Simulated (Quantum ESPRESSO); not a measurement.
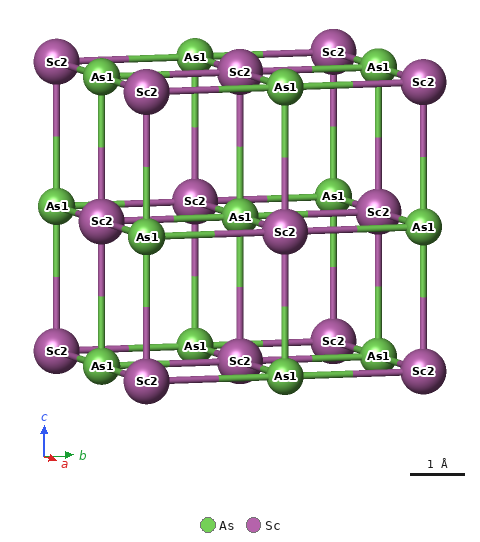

Figure 1. The structure (ball-and-stick view of the cell 4 times as large as that of the calculation, set on its symmetry axes, seen slightly off an axis; atoms are numbered from 1 in the order of the input). Near neighbours in the crystal (not all of them lie inside the picture): As has 6 Sc at 2.73 Å; Sc has 6 As at 2.73 Å.

**Wannier calculation, with input and output: ScAs (part 1 of 3)**

ScAs (Fm-3m, 2 atoms in the cell), computed with Kohn-Sham DFT of a periodic cell, PBEsol, GBRV 1.5 PBEsol, no spin polarisation (Quantum ESPRESSO 7.5).

The structure derives from an entry of the Crystallography Open Database.

## Input
```
&CONTROL
  calculation = 'scf'
  prefix = 'pwscf'
  outdir = './tmp'
  pseudo_dir = './pseudo'
  tprnfor = .true.
  tstress = .true.
  disk_io = 'low'
  verbosity = 'high'
/
&SYSTEM
  ibrav = 0
  nat = 2
  ntyp = 2
  ecutwfc = 45
  ecutrho = 360
  nbnd = 14
  occupations = 'smearing'
  smearing = 'fd'
  degauss = 0.00367493
/
&ELECTRONS
  conv_thr = 4d-10
  electron_maxstep = 120
  mixing_beta = 0.9
/
ATOMIC_SPECIES
As    74.9216 as_pbesol_v1.uspp.F.UPF
Sc    44.9559 sc_pbesol_v1.uspp.F.UPF
CELL_PARAMETERS angstrom
   0.0000000000    2.7320000000    2.7320000000
   2.7320000000    0.0000000000    2.7320000000
   2.7320000000    2.7320000000    0.0000000000
ATOMIC_POSITIONS crystal
As     0.5000000000    0.5000000000    0.5000000000
Sc     0.0000000000    0.0000000000    0.0000000000
K_POINTS automatic
6 6 6 0 0 0
```

## File pw2wan.in
```
&INPUTPP
  prefix = 'pwscf'
  outdir = './tmp'
  seedname = 'w'
  write_mmn = .true.
  write_amn = .true.
  scdm_proj = .true.
  scdm_entanglement = 'erfc'
  scdm_mu = 12.05
  scdm_sigma = 3
/
```

## File bands.in
```
&CONTROL
  calculation = 'bands'
  prefix = 'pwscf'
  outdir = './tmp'
  pseudo_dir = './pseudo'
  disk_io = 'low'
  verbosity = 'high'
/
&SYSTEM
  ibrav = 0
  nat = 2
  ntyp = 2
  ecutwfc = 45
  ecutrho = 360
  nbnd = 26
  occupations = 'smearing'
  smearing = 'fd'
  degauss = 0.00367493
/
&ELECTRONS
  conv_thr = 1d-08
  electron_maxstep = 120
  mixing_beta = 0.9
  diago_full_acc = .true.
/
ATOMIC_SPECIES
As    74.9216 as_pbesol_v1.uspp.F.UPF
Sc    44.9559 sc_pbesol_v1.uspp.F.UPF
CELL_PARAMETERS angstrom
   0.0000000000    2.7320000000    2.7320000000
   2.7320000000    0.0000000000    2.7320000000
   2.7320000000    2.7320000000    0.0000000000
ATOMIC_POSITIONS crystal
As     0.5000000000    0.5000000000    0.5000000000
Sc     0.0000000000    0.0000000000    0.0000000000
K_POINTS crystal
77
  0.00000000   0.00000000   0.00000000 1
  0.04166700   0.00000000   0.04166700 1
  0.08333300   0.00000000   0.08333300 1
  0.12500000   0.00000000   0.12500000 1
  0.16666700   0.00000000   0.16666700 1
  0.20833300   0.00000000   0.20833300 1
  0.25000000   0.00000000   0.25000000 1
  0.29166700   0.00000000   0.29166700 1
  0.33333300   0.00000000   0.33333300 1
  0.37500000   0.00000000   0.37500000 1
  0.41666700   0.00000000   0.41666700 1
  0.45833300   0.00000000   0.45833300 1
  0.50000000   0.00000000   0.50000000 1
  0.50000000   0.04166700   0.54166700 1
  0.50000000   0.08333300   0.58333300 1
  0.50000000   0.12500000   0.62500000 1
  0.50000000   0.16666700   0.66666700 1
  0.50000000   0.20833300   0.70833300 1
  0.50000000   0.25000000   0.75000000 1
  0.46875000   0.28125000   0.75000000 1
  0.43750000   0.31250000   0.75000000 1
  0.40625000   0.34375000   0.75000000 1
  0.37500000   0.37500000   0.75000000 1
  0.34615400   0.34615400   0.69230800 1
  0.31730800   0.31730800   0.63461500 1
  0.28846200   0.28846200   0.57692300 1
  0.25961500   0.25961500   0.51923100 1
  0.23076900   0.23076900   0.46153800 1
  0.20192300   0.20192300   0.40384600 1
  0.17307700   0.17307700   0.34615400 1
  0.14423100   0.14423100   0.28846200 1
  0.11538500   0.11538500   0.23076900 1
  0.08653800   0.08653800   0.17307700 1
  0.05769200   0.05769200   0.11538500 1
  0.02884600   0.02884600   0.05769200 1
  0.00000000   0.00000000   0.00000000 1
  0.05000000   0.05000000   0.05000000 1
  0.10000000   0.10000000   0.10000000 1
  0.15000000   0.15000000   0.15000000 1
  0.20000000   0.20000000   0.20000000 1
  0.25000000   0.25000000   0.25000000 1
  0.30000000   0.30000000   0.30000000 1
  0.35000000   0.35000000   0.35000000 1
  0.40000000   0.40000000   0.40000000 1
  0.45000000   0.45000000   0.45000000 1
  0.50000000   0.50000000   0.50000000 1
  0.51785700   0.46428600   0.51785700 1
  0.53571400   0.42857100   0.53571400 1
  0.55357100   0.39285700   0.55357100 1
  0.57142900   0.35714300   0.57142900 1
  0.58928600   0.32142900   0.58928600 1
  0.60714300   0.28571400   0.60714300 1
  0.62500000   0.25000000   0.62500000 1
  0.59375000   0.25000000   0.65625000 1
  0.56250000   0.25000000   0.68750000 1
  0.53125000   0.25000000   0.71875000 1
  0.50000000   0.25000000   0.75000000 1
  0.50000000   0.28125000   0.71875000 1
  0.50000000   0.31250000   0.68750000 1
  0.50000000   0.34375000   0.65625000 1
  0.50000000   0.37500000   0.62500000 1
  0.50000000   0.40625000   0.59375000 1
  0.50000000   0.43750000   0.56250000 1
  0.50000000   0.46875000   0.53125000 1
  0.50000000   0.50000000   0.50000000 1
  0.48214300   0.48214300   0.53571400 1
  0.46428600   0.46428600   0.57142900 1
  0.44642900   0.44642900   0.60714300 1
  0.42857100   0.42857100   0.64285700 1
  0.41071400   0.41071400   0.67857100 1
  0.39285700   0.39285700   0.71428600 1
  0.37500000   0.37500000   0.75000000 1
  0.62500000   0.25000000   0.62500000 1
  0.59375000   0.18750000   0.59375000 1
  0.56250000   0.12500000   0.56250000 1
  0.53125000   0.06250000   0.53125000 1
  0.50000000   0.00000000   0.50000000 1
```

Command:
```bash
OMP_NUM_THREADS=1 pw.x -in pw.in > pw.out
OMP_NUM_THREADS=1 pw.x -in nscf.in > nscf.out
wannier90.x -pp w
OMP_NUM_THREADS=1 pw2wannier90.x -in pw2wan.in > pw2wan.out
wannier90.x w
OMP_NUM_THREADS=1 pw.x -in bands.in > bands.out
```

## The program's output
```
This program is part of the open-source Quantum ESPRESSO suite
     for quantum simulation of materials; please cite
         "P. Giannozzi et al., J. Phys.:Condens. Matter 21 395502 (2009);
         "P. Giannozzi et al., J. Phys.:Condens. Matter 29 465901 (2017);
         "P. Giannozzi et al., J. Chem. Phys. 152 154105 (2020);
          URL
     in publications or presentations arising from this work. More details at

     Message from routine setup:
     using ibrav=0 with symmetry is DISCOURAGED, use correct ibrav instead

     G-vector sticks info
     --------------------
     sticks:   dense  smooth     PW     G-vecs:    dense   smooth      PW
     Sum        1333     661    199                31879    11191    1917

     Using Slab Decomposition

     bravais-lattice index     =            0
     lattice parameter (alat)  =       7.3012  a.u.
     unit-cell volume          =     275.2128 (a.u.)^3
     number of atoms/cell      =            2
     number of atomic types    =            2
     number of electrons       =        16.00
     number of Kohn-Sham states=           14
     kinetic-energy cutoff     =      45.0000  Ry
     charge density cutoff     =     360.0000  Ry
     scf convergence threshold =      4.0E-10
     mixing beta               =       0.9000
     number of iterations used =            8  plain     mixing
     Exchange-correlation= SLA  PW   PSX  PSC
                           (   1   4  10   8   0   0   0)

     celldm(1)=   7.301205  celldm(2)=   0.000000  celldm(3)=   0.000000
     celldm(4)=   0.000000  celldm(5)=   0.000000  celldm(6)=   0.000000

     crystal axes: (cart. coord. in units of alat)
               a(1) = (   0.000000   0.707107   0.707107 )
               a(2) = (   0.707107   0.000000   0.707107 )
               a(3) = (   0.707107   0.707107   0.000000 )

     reciprocal axes: (cart. coord. in units 2 pi/alat)
               b(1) = ( -0.707107  0.707107  0.707107 )
               b(2) = (  0.707107 -0.707107  0.707107 )
               b(3) = (  0.707107  0.707107 -0.707107 )

     PseudoPot. # 1 for As read from file:
     as_pbesol_v1.uspp.F.UPF
     Pseudo is Ultrasoft + core correction, Zval =  5.0
     Generated by new atomic code, or converted to UPF format
     Using radial grid of  875 points,  6 beta functions with:
                l(1) =   0
                l(2) =   0
                l(3) =   1
                l(4) =   1
                l(5) =   2
                l(6) =   2
     Q(r) pseudized with  8 coefficients,  rinner =    1.300   1.300   1.300
                                                       1.300   1.300

     PseudoPot. # 2 for Sc read from file:
     sc_pbesol_v1.uspp.F.UPF
     Pseudo is Ultrasoft + core correction, Zval = 11.0
     Generated by new atomic code, or converted to UPF format
     Using radial grid of  849 points,  6 beta functions with:
                l(1) =   0
                l(2) =   0
                l(3) =   1
                l(4) =   1
                l(5) =   2
                l(6) =   2
     Q(r) pseudized with  6 coefficients,  rinner =    1.200   1.200   1.200
                                                       1.200   1.200

     atomic species   valence    mass     pseudopotential
     As                5.00    74.92160     As( 1.00)
     Sc               11.00    44.95590     Sc( 1.00)

     48 Sym. Ops., with inversion, found

                                    s                        frac. trans.

      isym =  1     identity

 cryst.   s( 1) = (     1          0          0      )
                  (     0          1          0      )
                  (     0          0          1      )

 cart.    s( 1) = (  1.0000000 -0.0000000  0.0000000 )
                  ( -0.0000000  1.0000000  0.0000000 )
                  ( -0.0000000  0.0000000  1.0000000 )

      isym =  2     180 deg rotation - cart. axis [0,0,1]

 cryst.   s( 2) = (     0          1         -1      )
                  (     1          0         -1      )
                  (     0          0         -1      )

 cart.    s( 2) = ( -1.0000000  0.0000000  0.0000000 )
                  (  0.0000000 -1.0000000  0.0000000 )
                  (  0.0000000 -0.0000000  1.0000000 )

      isym =  3     180 deg rotation - cart. axis [0,1,0]

 cryst.   s( 3) = (     0         -1          1      )
                  (     0         -1          0      )
                  (     1         -1          0      )

 cart.    s( 3) = ( -1.0000000 -0.0000000 -0.0000000 )
                  (  0.0000000  1.0000000 -0.0000000 )
                  (  0.0000000  0.0000000 -1.0000000 )

      isym =  4     180 deg rotation - cart. axis [1,0,0]

 cryst.   s( 4) = (    -1          0          0      )
                  (    -1          0          1      )
                  (    -1          1          0      )

 cart.    s( 4) = (  1.0000000  0.0000000 -0.0000000 )
                  ( -0.0000000 -1.0000000 -0.0000000 )
                  ( -0.0000000 -0.0000000 -1.0000000 )

      isym =  5     180 deg rotation - cart. axis [1,1,0]

 cryst.   s( 5) = (    -1          0          1      )
                  (     0         -1          1      )
                  (     0          0          1      )

 cart.    s( 5) = ( -0.0000000  1.0000000 -0.0000000 )
                  (  1.0000000 -0.0000000 -0.0000000 )
                  (  0.0000000 -0.0000000 -1.0000000 )

      isym =  6     180 deg rotation - cart. axis [1,-1,0]

 cryst.   s( 6) = (     0         -1          0      )
                  (    -1          0          0      )
                  (     0          0         -1      )

 cart.    s( 6) = (  0.0000000 -1.0000000 -0.0000000 )
                  ( -1.0000000  0.0000000 -0.0000000 )
                  ( -0.0000000  0.0000000 -1.0000000 )

      isym =  7      90 deg rotation - cart. axis [0,0,-1]

 cryst.   s( 7) = (     0          1          0      )
                  (     0          1         -1      )
                  (    -1          1          0      )

 cart.    s( 7) = (  0.0000000  1.0000000  0.0000000 )
                  ( -1.0000000 -0.0000000  0.0000000 )
                  ( -0.0000000 -0.0000000  1.0000000 )

      isym =  8      90 deg rotation - cart. axis [0,0,1]

 cryst.   s( 8) = (     1          0         -1      )
                  (     1          0          0      )
                  (     1         -1          0      )

 cart.    s( 8) = ( -0.0000000 -1.0000000  0.0000000 )
                  (  1.0000000  0.0000000  0.0000000 )
                  (  0.0000000  0.0000000  1.0000000 )

      isym =  9     180 deg rotation - cart. axis [1,0,1]

 cryst.   s( 9) = (    -1          1          0      )
                  (     0          1          0      )
                  (     0          1         -1      )

 cart.    s( 9) = (  0.0000000  0.0000000  1.0000000 )
                  (  0.0000000 -1.0000000 -0.0000000 )
                  (  1.0000000 -0.0000000 -0.0000000 )

      isym = 10     180 deg rotation - cart. axis [-1,0,1]

 cryst.   s(10) = (     0          0         -1      )
                  (     0         -1          0      )
                  (    -1          0          0      )

 cart.    s(10) = ( -0.0000000  0.0000000 -1.0000000 )
                  ( -0.0000000 -1.0000000  0.0000000 )
                  ( -1.0000000 -0.0000000  0.0000000 )

      isym = 11      90 deg rotation - cart. axis [0,1,0]

 cryst.   s(11) = (     0          0          1      )
                  (    -1          0          1      )
                  (     0         -1          1      )

 cart.    s(11) = ( -0.0000000 -0.0000000  1.0000000 )
                  ( -0.0000000  1.0000000 -0.0000000 )
                  ( -1.0000000  0.0000000 -0.0000000 )

      isym = 12      90 deg rotation - cart. axis [0,-1,0]

 cryst.   s(12) = (     1         -1          0      )
                  (     1          0         -1      )
                  (     1          0          0      )

 cart.    s(12) = (  0.0000000 -0.0000000 -1.0000000 )
                  (  0.0000000  1.0000000  0.0000000 )
                  (  1.0000000  0.0000000  0.0000000 )

      isym = 13     180 deg rotation - cart. axis [0,1,1]

 cryst.   s(13) = (     1          0          0      )
                  (     1         -1          0      )
                  (     1          0         -1      )

 cart.    s(13) = ( -1.0000000  0.0000000 -0.0000000 )
                  (  0.0000000  0.0000000  1.0000000 )
                  (  0.0000000  1.0000000  0.0000000 )

      isym = 14     180 deg rotation - cart. axis [0,1,-1]

 cryst.   s(14) = (    -1          0          0      )
                  (     0          0         -1      )
                  (     0         -1          0      )

 cart.    s(14) = ( -1.0000000 -0.0000000  0.0000000 )
                  (  0.0000000 -0.0000000 -1.0000000 )
                  (  0.0000000 -1.0000000 -0.0000000 )

      isym = 15      90 deg rotation - cart. axis [-1,0,0]

 cryst.   s(15) = (     0         -1          1      )
                  (     0          0          1      )
                  (    -1          0          1      )

 cart.    s(15) = (  1.0000000 -0.0000000 -0.0000000 )
                  ( -0.0000000 -0.0000000  1.0000000 )
                  ( -0.0000000 -1.0000000  0.0000000 )

      isym = 16      90 deg rotation - cart. axis [1,0,0]

 cryst.   s(16) = (     0          1         -1      )
                  (    -1          1          0      )
                  (     0          1          0      )

 cart.    s(16) = (  1.0000000  0.0000000  0.0000000 )
                  ( -0.0000000  0.0000000 -1.0000000 )
                  ( -0.0000000  1.0000000 -0.0000000 )

      isym = 17     120 deg rotation - cart. axis [-1,-1,-1]

 cryst.   s(17) = (     0          0          1      )
                  (     1          0          0      )
                  (     0          1          0      )

 cart.    s(17) = (  0.0000000  1.0000000 -0.0000000 )
                  (  0.0000000 -0.0000000  1.0000000 )
                  (  1.0000000 -0.0000000  0.0000000 )

      isym = 18     120 deg rotation - cart. axis [-1,1,1]

 cryst.   s(18) = (     1         -1          0      )
                  (     0         -1          1      )
                  (     0         -1          0      )

 cart.    s(18) = ( -0.0000000 -1.0000000 -0.0000000 )
                  ( -0.0000000  0.0000000  1.0000000 )
                  ( -1.0000000  0.0000000  0.0000000 )

      isym = 19     120 deg rotation - cart. axis [1,1,-1]

 cryst.   s(19) = (    -1          1          0      )
                  (    -1          0          0      )
                  (    -1          0          1      )

 cart.    s(19) = ( -0.0000000  1.0000000  0.0000000 )
                  ( -0.0000000 -0.0000000 -1.0000000 )
                  ( -1.0000000 -0.0000000 -0.0000000 )

      isym = 20     120 deg rotation - cart. axis [1,-1,1]

 cryst.   s(20) = (     0          0         -1      )
                  (     0          1         -1      )
                  (     1          0         -1      )

 cart.    s(20) = (  0.0000000 -1.0000000  0.0000000 )
                  (  0.0000000  0.0000000 -1.0000000 )
                  (  1.0000000  0.0000000 -0.0000000 )

      isym = 21     120 deg rotation - cart. axis [1,1,1]

 cryst.   s(21) = (     0          1          0      )
                  (     0          0          1      )
                  (     1          0          0      )

 cart.    s(21) = ( -0.0000000  0.0000000  1.0000000 )
                  (  1.0000000  0.0000000 -0.0000000 )
                  (  0.0000000  1.0000000 -0.0000000 )

      isym = 22     120 deg rotation - cart. axis [-1,1,-1]

 cryst.   s(22) = (    -1          0          1      )
                  (    -1          1          0      )
                  (    -1          0          0      )

 cart.    s(22) = (  0.0000000 -0.0000000  1.0000000 )
                  ( -1.0000000 -0.0000000 -0.0000000 )
                  ( -0.0000000 -1.0000000 -0.0000000 )

      isym = 23     120 deg rotation - cart. axis [1,-1,-1]

 cryst.   s(23) = (     1          0         -1      )
                  (     0          0         -1      )
                  (     0          1         -1      )

 cart.    s(23) = (  0.0000000  0.0000000 -1.0000000 )
                  ( -1.0000000  0.0000000  0.0000000 )
                  ( -0.0000000  1.0000000  0.0000000 )

      isym = 24     120 deg rotation - cart. axis [-1,-1,1]

 cryst.   s(24) = (     0         -1          0      )
                  (     1         -1          0      )
                  (     0         -1          1      )

 cart.    s(24) = ( -0.0000000 -0.0000000 -1.0000000 )
                  (  1.0000000 -0.0000000  0.0000000 )
                  (  0.0000000 -1.0000000  0.0000000 )

      isym = 25     inversion
```

The Quantum ESPRESSO run behind this (2 atoms in its input) took 2.7 min (wall time) on one thread of Arm Neoverse V2. The host was shared, so the time is rough.
